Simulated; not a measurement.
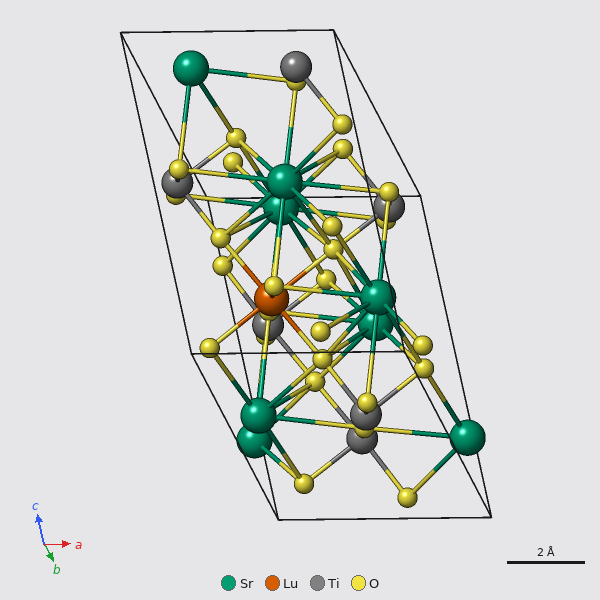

The figure gives a ball-and-stick picture of the atoms, viewed from a general direction. The edges of the supercell are marked. The host is SrTiO3, in a cell of 35 sites, and the cell is neutral.

Where does the cell differ from the host, and how?

Answer. Lutetium on a titanium site (a substitutional impurity). It is bonded to six O in an octahedral arrangement at about 2.1 Å.

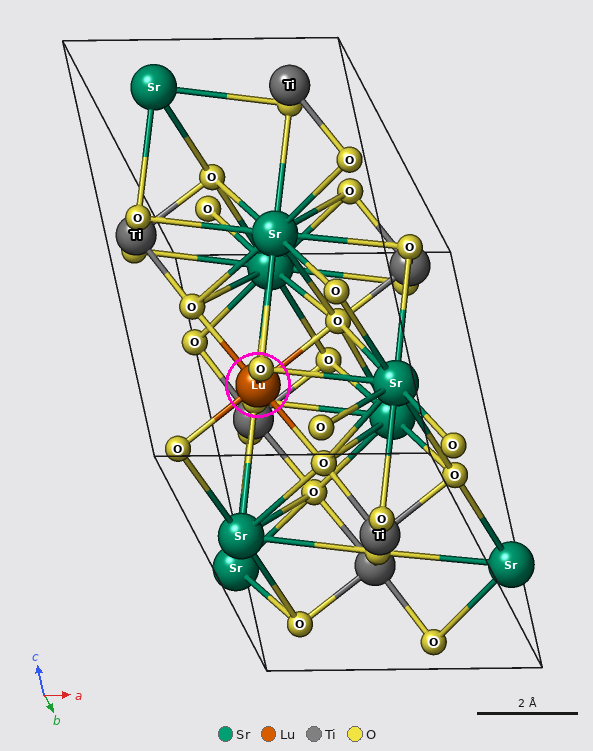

The same cell with a ring at the defect's site.

The atoms were relaxed in the host's cell with DFT PBEsol, scalar-relativistic, plane waves, PAW.

A run of the PBEsol relaxation behind this (35 atoms in its input) needed 2.3 min on 8 threads of Arm Neoverse V2, with a peak memory of 2.8 GiB. The machine was shared with other jobs. The program was a development build.
